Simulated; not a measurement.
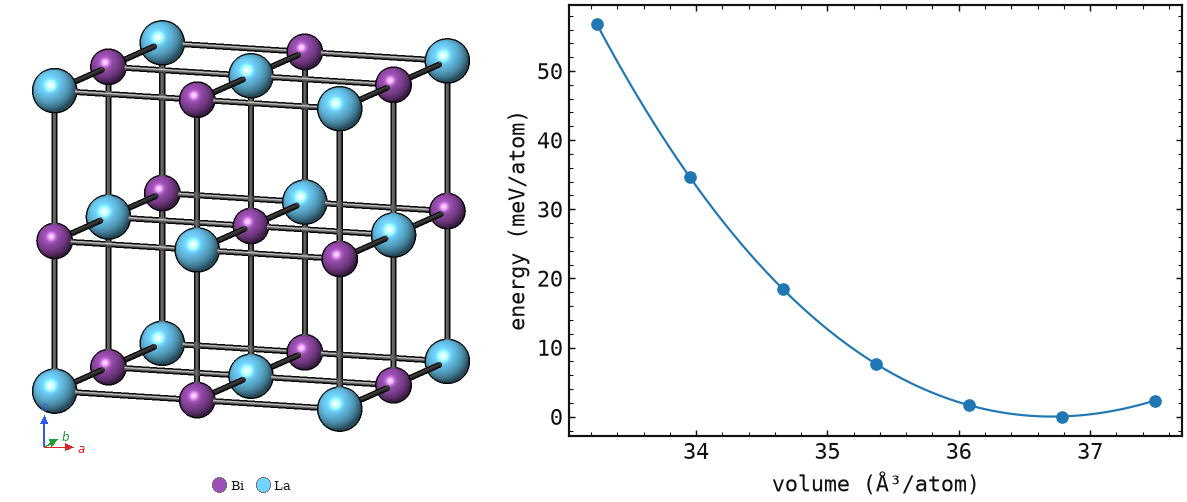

The figure shows the energy against volume for LaBi, space group Fm-3m (No. 225). The conventional cell is drawn beside the plot.

The given structure:
```
CELL_PARAMETERS angstrom
0.00000 3.28250 3.28250
3.28250 0.00000 3.28250
3.28250 3.28250 0.00000
ATOMIC_POSITIONS crystal
Bi 0.50000 0.50000 0.50000
La 0.00000 0.00000 0.00000
```

Calculation: plane-wave DFT, spinors without magnetism; energies at scaled volumes of the given cell, shape and fractions fixed, counted from the fit's minimum, third-order Birch-Murnaghan fit. Level: PBE, spin-orbit coupling, no spin polarisation.

- k mesh: 7×7×7
- occupations: Fermi–Dirac
- smearing width: 0.05 eV
- potentials: built-in PAW
- wave cutoff: 420 eV
- density cutoff: 1680 eV

This calculation gives: equilibrium volume 36.71 Å³/atom and bulk modulus 46.5 GPa.

Now the level changes from PBE to r2SCAN. The second calculation uses wave cutoff 500.0 eV. How do these quantities change?

The equilibrium volume hardly changes (36.71 and 36.73 Å³/atom) and the bulk modulus rises from 46.5 to 51.0 GPa (+10 %).

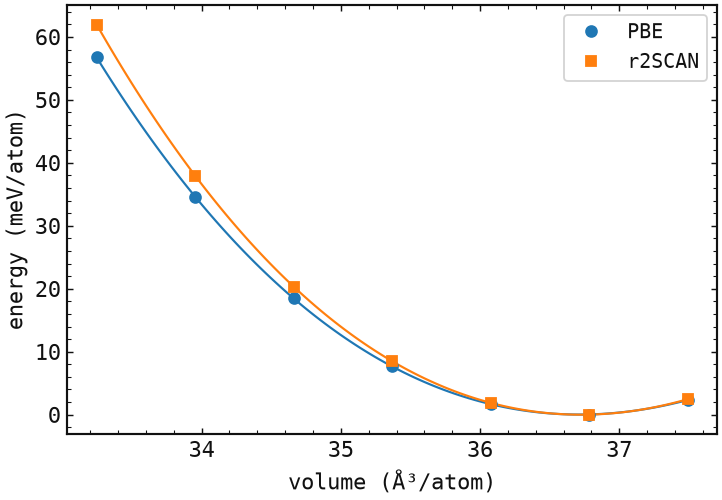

The two results together.

For r2SCAN, limits of the calculation: state may lie high.

V0 and the bulk modulus come from third-order Birch–Murnaghan fits.

Wall times with 2 atoms in the input: PBE single point with spin-orbit coupling (7 runs), 3.6 to 6.2 s each; r2SCAN single point with spin-orbit coupling (7 runs), 9 to 12 s each; PBE equation of state with spin-orbit coupling, 34 s; r2SCAN equation of state with spin-orbit coupling, 71 s. They ran on 2 threads of AMD EPYC 7B13 (Zen 3). Each time covers all that its run computed. The hosts were shared, so the times are rough. The program was a development build.
